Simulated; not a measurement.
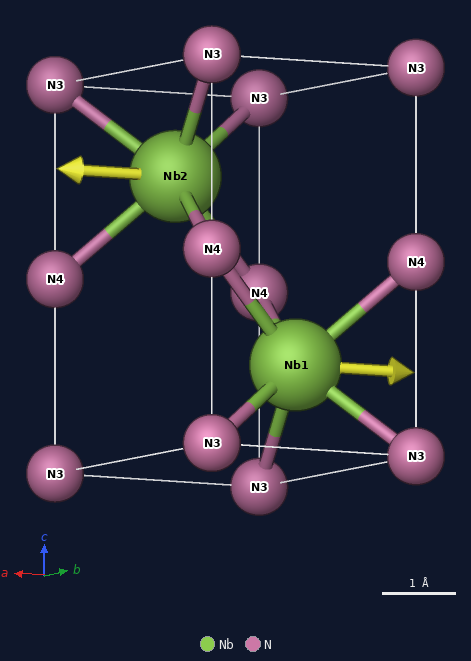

One vibrational mode of solid NbN at the zone centre. The yellow arrows are the displacements of the atoms (eigenvector over the root of the mass), of arbitrary overall length and sign. The picture is a ball-and-stick view of the cell of the calculation, seen from a free direction.

Theory: DFT PBEsol, scalar-relativistic, plane waves, PAW.

Input file:
```yaml
crystal:
  lattice:
    - [2.9598156634, 0.0, 0.0]
    - [-1.4799078317, 2.563275555, 0.0]
    - [0.0, 0.0, 5.5053039299]
  atoms:
    - { symbol: Nb, position: [0.3333333333, 0.6666666667, 0.25] }
    - { symbol: Nb, position: [0.6666666667, 0.3333333333, 0.75] }
    - { symbol: "N", position: [0.0, 0.0, 0.0] }
    - { symbol: "N", position: [0.0, 0.0, 0.5] }
basis:
  ecutwfc: 420
kpoints:
  mp_grid: { grid: [18, 18, 8] }
hamiltonian:
  xc: pbesol
scf:
  occupations: { method: fermi_dirac, width: 0.15 }
output:
  eigenvalues: true
phonons:
  method: dfpt
  eigenvectors: true
```

Run as
```bash
dft run input.yaml --threads 1 --pin off --max-ram 4096MiB --backend cpu --events-out ev --progress --plain --runs-dir out
```

The frequencies depend somewhat on the k-mesh and the smearing.

Question: Give the symmetry, activity and frequency of this mode.

Answer: This is the E₂g mode (doubly degenerate; one member of the set is drawn) at 177 cm⁻¹, the lowest optical level, Raman-active by symmetry. The N atoms stay at rest; all motion is along a; atoms of one kind move against one another, with no net shift of their sublattice.

Run time: the PBEsol phonon run behind this took 5.1 min of wall time on one thread of Arm Neoverse V2, with a peak memory of 2.1 GiB. The host was shared, and the program was a development build.
